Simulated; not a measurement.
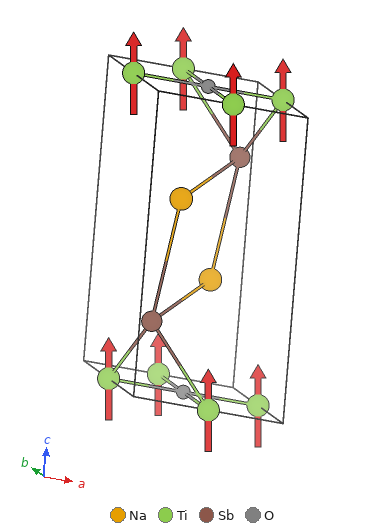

The structure above is drawn in ball-and-stick style and viewed slightly off an axis. Lines trace the edges of the cell (the run's own, in a reduced setting). Arrows are the site magnetic moments above 0.25 μB (those induced on non-metal atoms are left out); longer means larger, and red and blue are up and down (without spin-orbit coupling the axis itself is arbitrary).

This is the lowest state found for Na$_{2}$Ti$_{2}$Sb$_{2}$O. Method used: DFT, PAW plane waves, r2SCAN. It ran with a basis cut at 500 eV, k-points about 0.35 Å⁻¹ apart, Fermi-Dirac smearing of 0.1 eV, collinear spins.

Question: What order do the moments form, and how large are they?

Answer: Ferromagnetic (within this cell). Site moments: 2 Ti +0.5 μB. The net spin moment of the whole cell is 1.6 μB, including what lies between the atoms and on sites without an arrow.

Where the cell comes from: a structure as deposited in the Crystallography Open Database, scaled to 103.2 % of the listed volume. No relaxation was applied. A calculation with the program used it as input.

Timing: the run behind this (7 atoms in its input) took 8.9 min of wall time on one thread (processor not recorded). The program was a development build.
